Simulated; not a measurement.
# MnPd (Pm-3m): elastic constants with PBE

Aim: the elastic constants of MnPd with PBE.

Everything below comes from runs of the program. Logs are shortened: lines on timing, memory, paths and dates and some standing lists are left out, and cuts for length are marked.

## (1) The structure

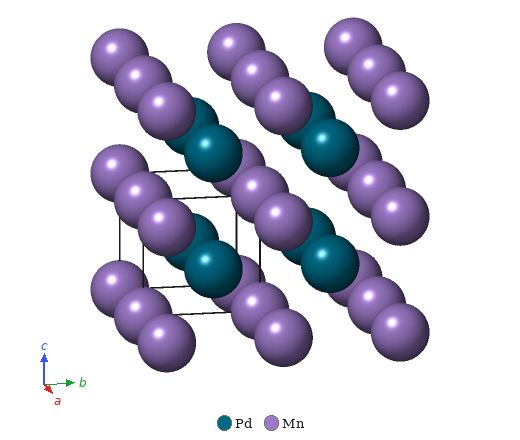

The structure, seen slightly off an axis (palladium blue, manganese light purple).

The cell comes from a database or a generator and needn't be the stable form of this composition.

## (2) Elastic constants, PBE, collinear spin, ferromagnetic start

The input, input.yaml:

```yaml
crystal:
  lattice:
    - [3.11012508, 0.0, 0.0]
    - [0.0, 3.11012508, 0.0]
    - [0.0, 0.0, 3.11012508]
  atoms:
    - { symbol: Pd, position: [0.5, 0.5, 0.5] }
    - { symbol: Mn, position: [0.0, 0.0, 0.0], spin: 4.0 }
hamiltonian:
  xc: pbe
  pseudopotentials: { kind: paw }
magnetization:
  spin_polarized: true
kpoints:
  mp_grid: { grid: [7, 7, 7] }
scf:
  occupations: { method: fermi_dirac, width: 0.05 }
output:
  forces: true
  stress: true
elastic:
  mode: clamped_ion
  stencil: two_point
```

Potentials or basis: built-in PAW.

Launch:

```bash
> dft run input.yaml --threads 2 --pin off --max-ram 5632MiB --backend cpu --events-out ev --progress --plain --runs-dir out
```

The program printed:

```text
Warning: RAYON_NUM_THREADS=2 ignored (pool sized by the plan → 2); use --threads N
Engine: dft, aarch64-unknown-linux-gnu
Pseudopotentials: kind: paw
Pseudopotential: Pd, paw, valence charge 18, recommended cutoff 420 eV (normal), Pd.paw
Pseudopotential: Mn, paw, valence charge 15, recommended cutoff 420 eV (normal), Mn.paw
Functional definition: PBE
  parameter kappa = 0.804
  parameter beta = 0.06672455060314922
  exchange = pbe_x(kappa = kappa, mu = beta*pi^2/3)
  correlation = pbe_c(beta = beta)
Crystal: 2 atoms, lattice volume = 30.084 Å³
Basis set: ecut = 420 eV, 619 PW (Γ), exchange–correlation on 48×48×48 points (8 copies of the dense FFT grid, shifted against one another)
Bands: 23, of which v1, the nominal top of the filled ones, is band 17 counted from 1 (16 counted from 0)
Symmetry: 48 space group operations
Space group: Pm-3m (ITA 221), of the structure as read, at distance tolerance 3.1e-5 Å
Magnetic group: BNS 221.92 (UNI 1594), of the structure as read, at distance tolerance 3.1e-5 Å
k-points: 20 of 343
Non-local potential: Pd, projectors of the file, l = 0: 2, l = 1: 2, l = 2: 2, l = 3: 1
Non-local potential: Mn, projectors of the file, l = 0: 3, l = 1: 2, l = 2: 3, l = 3: 1
PAW form: soft (Blöchl's): semilocal exchange-correlation on the pseudo side does not see the compensation charge
PAW one-centre angular grid: Pd, 590 points (default); XC on 64 Gauss nodes
PAW one-centre angular grid: Mn, 590 points (default); XC on 64 Gauss nodes
Initial density: superposition of atomic densities (chi_scale 0.1, normalization cell)
Starting moments: Σ|m| = 4 μB on 1 of 2 sites
Initial wavefunctions: pseudopotential atomic-orbital guess
Functional: x = pbe(κ = 0.804, μ = 0.2195149727645171), c = pbe(β = 0.06672455060314922)
SCF 1 converged in 11 iterations: F = -10872.011451 eV  dr2 = 5.21e-9
a single point of the input's cell can leave the moments in the input for a lower state (scf.lower_state_search): this run first made a single point of its cell. This run's own SCFs start from the density of the state that the single point found, with the moments in the input. The single point stayed on the moments in the input.
Initial density: read from a saved state, or passed on in memory by an earlier SCF of this step, an earlier step, the calling program or the single point that the run made first
Stability of the state it starts from, as read at its close in the collinear treatment: not read negative (Ritz values of 1 − χ₀K, real part plus size of imaginary part, from 0.80 to 0.93, by its mixing steps under the symmetry group of the SCF that read it); its run was given moments
Starting moments: Σ|m| = 4 μB on 1 of 2 sites; this step starts from the density that it was given
iter 1 solved again at ethr=2.99e-8 eV; its pass at ethr=3.10e-3 eV (dr2=9.86e-6 eV) is discarded
SCF iter   1: F=—  HF=-10872.011448 eV  |F-HF|=—  |Δ(HF+E_count)|=         —  Δρ=1.46e-6 (↑1.46e-6 ↓1.29e-6)  dr2=4.34e-11  dr2_m=5.04e-10  M=4.530 μB ∫|m|=4.585 μB  β_m=0.65  ethr=2.99e-8  ⟨swp⟩=3.0  Hψ=6275  notcnv=0
eigensolver tolerance schedule: the retry pair's looser diagonalisation over-reported the residual by 227152.02 of it (diagonalisation noise at an unbounded share of the residual, at the tolerance the schedule requests for it); recorded, not acted on — ethr = c·dr2/N_el stays at c = 1.0e-1
preconditioner: auto → none  [insulator: Δε(μ)=0.199 eV  Ē_g=8.870 eV  σ=0.050 eV  W_gap=0.58  n_scr=6 (ndim 8)  ℏωp=27.9 eV  f_vac=0.000  D(μ)=1.85/eV (n_scr^D=18)  ε∞_Penn≈10.9]
SCF iter   2: F=—  HF=-10872.011451 eV  |F-HF|=—  |Δ(HF+E_count)|=   2.74e-6  Δρ=9.55e-7 (↑6.12e-7 ↓9.55e-7)  dr2=2.13e-10  dr2_m=1.31e-10  M=4.530 μB ∫|m|=4.585 μB  β_m=0.65  ethr=1.32e-13 (applied; sched 1.00e-12)  ⟨swp⟩=3.0  Hψ=2186  notcnv=0
SCF iter   3: F=—  HF=-10872.011451 eV  |F-HF|=—  |Δ(HF+E_count)|=  3.26e-10  Δρ=5.97e-7 (↑5.97e-7 ↓3.96e-7)  dr2=3.44e-11  dr2_m=5.40e-11  M=4.530 μB ∫|m|=4.585 μB  β_m=0.68  ethr=6.45e-13 (applied; sched 1.00e-12)  ⟨swp⟩=2.4  Hψ=1430  notcnv=0
SCF iter   4: F=—  HF=-10872.011451 eV  |F-HF|=—  |Δ(HF+E_count)|=  7.64e-11  Δρ=1.41e-7 (↑1.00e-7 ↓1.41e-7)  dr2=4.35e-12  dr2_m=2.32e-12  M=4.530 μB ∫|m|=4.585 μB  β_m=0.66  ethr=1.04e-13 (applied; sched 1.00e-12)  ⟨swp⟩=2.0  Hψ=1460  notcnv=0
SCF iter   5: F=—  HF=-10872.011451 eV  |F-HF|=—  |Δ(HF+E_count)|=  1.09e-11  Δρ=1.31e-7 (↑1.31e-7 ↓6.44e-8)  dr2=1.76e-12  dr2_m=2.16e-12  M=4.530 μB ∫|m|=4.585 μB  β_m=0.83  ethr=1.32e-14 (applied; sched 1.00e-12)  ⟨swp⟩=2.0  Hψ=1544  notcnv=0
SCF iter   6: F=—  HF=-10872.011451 eV  |F-HF|=—  |Δ(HF+E_count)|=    0.00e0  Δρ=4.22e-8 (↑4.22e-8 ↓3.71e-8)  dr2=7.63e-13  dr2_m=1.48e-13  M=4.530 μB ∫|m|=4.585 μB  β_m=0.76  ethr=5.32e-15 (applied; sched 1.00e-12)  ⟨swp⟩=2.0  Hψ=1545  notcnv=0
SCF iter   7: F=—  HF=-10872.011451 eV  |F-HF|=—  |Δ(HF+E_count)|=    0.00e0  Δρ=2.20e-8 (↑1.81e-8 ↓2.20e-8)  dr2=4.20e-13  dr2_m=3.93e-15  M=4.530 μB ∫|m|=4.585 μB  β_m=0.88  ethr=2.31e-15 (applied; sched 1.00e-12)  ⟨swp⟩=2.5  Hψ=1460  notcnv=0
SCF iter   8: F=—  HF=-10872.011451 eV  |F-HF|=—  |Δ(HF+E_count)|=  3.64e-12  Δρ=1.26e-8 (↑1.26e-8 ↓9.47e-9)  dr2=1.20e-13  dr2_m=3.08e-15  M=4.530 μB ∫|m|=4.585 μB  β_m=0.94  ethr=1.27e-15 (applied; sched 1.00e-12)  ⟨swp⟩=2.0  Hψ=1198  notcnv=0
SCF iter   9: F=—  HF=-10872.011451 eV  |F-HF|=—  |Δ(HF+E_count)|=  1.82e-12  Δρ=3.04e-9 (↑3.04e-9 ↓1.82e-9)  dr2=4.15e-15  dr2_m=3.43e-16  M=4.530 μB ∫|m|=4.585 μB  β_m=0.97  ethr=3.64e-16 (applied; sched 1.00e-12)  ⟨swp⟩=2.0  Hψ=1232  notcnv=0
SCF iter  10: F=-10872.011451 eV  HF=-10872.011451 eV  |F-HF|=5.46e-12  |Δ(HF+E_count)|=  1.82e-12  Δρ=9.54e-10 (↑9.54e-10 ↓8.11e-10)  dr2=7.83e-16  dr2_m=5.90e-18  M=4.530 μB ∫|m|=4.585 μB  ethr=1.00e-12  ⟨swp⟩=1.6  Hψ=2150  notcnv=0
SCF 2 converged in 10 iterations: F = -10872.011451 eV  dr2 = 7.83e-16
Crystal: 2 atoms, lattice volume = 30.024 Å³
Basis set: ecut = 420 eV, 603 PW (Γ), exchange–correlation on 48×48×48 points (8 copies of the dense FFT grid, shifted against one another)
[... 53 lines left out ...]
SCF iter   6: F=—  HF=-10872.011415 eV  |F-HF|=—  |Δ(HF+E_count)|=   1.71e-8  Δρ=6.08e-8 (↑3.62e-8 ↓6.08e-8)  dr2=4.22e-13  dr2_m=4.19e-13  M=4.530 μB ∫|m|=4.585 μB  β_m=0.71  ethr=7.48e-15 (applied; sched 1.00e-12)  ⟨swp⟩=2.5  Hψ=5118  notcnv=0  defer=99
SCF iter   7: F=-10872.011415 eV  HF=-10872.011415 eV  |F-HF|=1.82e-12  |Δ(HF+E_count)|=  1.82e-12  Δρ=2.00e-8 (↑1.78e-8 ↓2.00e-8)  dr2=9.43e-14  dr2_m=6.77e-14  M=4.530 μB ∫|m|=4.585 μB  ethr=1.00e-12  ⟨swp⟩=4.0  Hψ=9426  notcnv=0
SCF 6 converged in 7 iterations: F = -10872.011415 eV  dr2 = 9.43e-14
SCF converged after 10 iterations
Magnetization: 4.5302 μB (18.7651 up, 14.2349 down)
Absolute magnetization: 4.5851 μB (∫|ρ↑−ρ↓|, with the PAW one-centre terms)
Spin contamination: 0.0661 ħ² per cell (⟨S²⟩ above its minimum at these occupations)
Per-site moments (μB) at R_I (Å): [(0.4062343085040897, 1.1110470228936828), (3.964311154299433, 1.1110470228936828)]
Free energy (F): -10872.011451 eV
Harris-Foulkes:  -10872.011451 eV  (|F-HF|=5.46e-12)
Internal energy: -10871.996738 eV  (E = F + TS)
E sigma→0 (E₀):  -10872.004094 eV
Entropy (-TS):   -0.014713 eV (-7.356 meV/atom)
Fermi energy:    17.411400 eV
--- Per-component energies (eV) ---
  E_band       = -398.992636
  E_kinetic    = 814.265167
  E_local      = -3726.453890  (includes V_loc(G=0)·N_el)
  E_nonlocal   = 465.491281
  E_hartree    = 1518.800996
  E_xc         = -281.027878
  E_vxc        = -355.303676  (∫ρ·V_xc dr)
  E_paw        = -5054.626563  (= ΣΔE_a)
  E_vpaw       = -634.593715  (= ΣTr[D̂ρ^β])
  E_aug_tail   = 0.000203  (compensation charges beyond the density's cutoff)
  E_ewald      = -4608.446054
  E_smearing   = -0.014713  (= −TS)
  E_closure    = 0.000000  (closes the sum)
  Σ components = -10872.011451   (vs F -10872.011451, Δ=0.00e0)
--- Forces (eV/Å), atoms counted from 1 ---
  atom   1  Pd     0.00000000     0.00000000     0.00000000
  atom   2  Mn    -0.00000000     0.00000000    -0.00000000
  max |Σ_I F_I| component: 1.80e-29 eV/Å
--- Stress (GPa, compression-positive) ---
        2.000480       0.000000       0.000000
        0.000000       2.000480       0.000000
        0.000000       0.000000       2.000480
  P = ⅓ Tr σ = 2.0005 GPa (20.005 kbar)
--- Band table (eV; the first three rows and the last of 40) ---
  k-point 0 ↑: bands = ["-67.6000", "-63.9383", "-33.3218", "-33.3218", "-33.3218", "-32.6463", "-32.6463", "-32.6463", "9.2373", "11.8854", "11.8854", "14.0187", "14.0187", "14.0187", "15.4832", "15.4832", "16.4671", "16.4671", "16.4671", "24.8659", "24.8659", "24.8659", "31.3841"]
  k-point 1 ↑: bands = ["-67.5994", "-63.9380", "-33.3287", "-33.3175", "-33.3175", "-32.6568", "-32.6495", "-32.6495", "9.6010", "12.0397", "12.0741", "14.0122", "14.0122", "14.1283", "15.3014", "15.5534", "16.1364", "16.1364", "16.3379", "23.0232", "25.6185", "25.6185", "31.2676"]
  k-point 2 ↑: bands = ["-67.5978", "-63.9372", "-33.3443", "-33.3077", "-33.3077", "-32.6802", "-32.6568", "-32.6568", "10.6020", "12.4734", "12.5004", "14.0311", "14.0311", "14.4383", "14.8040", "15.4608", "15.4608", "15.7531", "15.9840", "20.0331", "27.5367", "27.5367", "30.9795"]
  k-point 19 ↓: bands = ["-67.2361", "-59.6188", "-32.9906", "-32.9899", "-32.9899", "-28.4657", "-28.4657", "-28.4647", "13.0339", "13.1613", "13.1613", "15.5679", "15.5679", "16.2384", "17.0193", "17.0193", "19.7799", "19.7799", "23.0929", "24.7218", "24.7218", "25.3694", "26.6072"]
--- Elastic constants: 2 strain directions × 2 members + reference (group order 48) ---
  dense FFT box of the reference and of every strained cell: 24×24×24
  strains applied: 11, 23; error gains: componentwise 1.00 (the most a stress slope's error grows in a printed constant), spectral 1.73 (1 for all six strains in a standard setting)
  C = ∂σ_k/∂η_j (tension-positive GPa; Voigt order 11 22 33 23 13 12):
        42.737    195.463    195.463     -0.000     -0.000     -0.000
       195.463     42.737    195.463     -0.000     -0.000     -0.000
       195.463    195.463     42.737     -0.000     -0.000     -0.000
        -0.000     -0.000     -0.000     90.249      0.000      0.000
         0.000      0.000     -0.000     -0.000     90.249     -0.000
        -0.000      0.000      0.000      0.000      0.000     90.249
  reference stress σ⁰ (GPa):     -2.000     -2.000     -2.000     -0.000     -0.000     -0.000
  C* (energy form; C + prestress term) asymmetry max|C*_kj − C*_jk| = 8.527e-14 GPa — a small one proves nothing (zero by symmetry where the batch's group is 432, −43m or m−3m); a large one is finite-difference/SCF noise where every solve meets its electron count
  moduli (Voigt/Reuss/Hill, GPa): K = 144.55/144.55/144.55   G = 23.60/709.16/366.38   E = 595.79   ν = -0.187
  mechanically stable: NO (min eigenvalue of sym C = -152.73 GPa)
  strain η (Voigt 11):  stress-route row diagonal C_11 = 42.74 GPa, energy-path curvature d²(F+E_count+ΔE)/dδ²/Ω₀ = 42.10 GPa
         δ    σ_11 (GPa)             F (eV)   n_scf  n_hpsi   n_pw
    -2.000e-3      -2.0976      -10872.0106746      10   36801    603
     2.000e-3      -1.9266      -10872.0121919      11   37129    619
  strain η (Voigt 23):  stress-route row diagonal C_44 = 90.25 GPa, energy-path curvature d²(F+E_count+ΔE)/dδ²/Ω₀ = 91.07 GPa
         δ    σ_23 (GPa)             F (eV)   n_scf  n_hpsi   n_pw
    -2.000e-3      -0.1805      -10872.0114154       9   54491    607
     2.000e-3       0.1805      -10872.0114154       7   42352    607
```

Run time: 11 s. Hardware: 2 threads of Arm Neoverse V2, shared host; peak memory 0.38 GiB.

What came out:

- Free energy: -10872.0115 eV
- Pressure: 2.0 GPa
- Band gap on the k mesh: none (metal or under the smearing width)
- Net moment: 4.53 μB per cell
- Absolute moment: 4.59 μB per cell
- Site moments: Pd +0.41; Mn +3.96 μB
- Clamped-ion elastic constants C11, C12, C44: 43, 195, 90 GPa
- Voigt bulk modulus: 145 GPa

Elastic tensor in Voigt notation (GPa, ions clamped, in the Cartesian axes of the cell as first typed):
```
 43 195 195   0   0   0
195  43 195   0   0   0
195 195  43   0   0   0
  0   0   0  90   0   0
  0   0   0   0  90   0
  0   0   0   0   0  90
```

Caveat: the elastic tensor has a negative eigenvalue, so either the cell is unstable as it stands or the mesh is too thin.
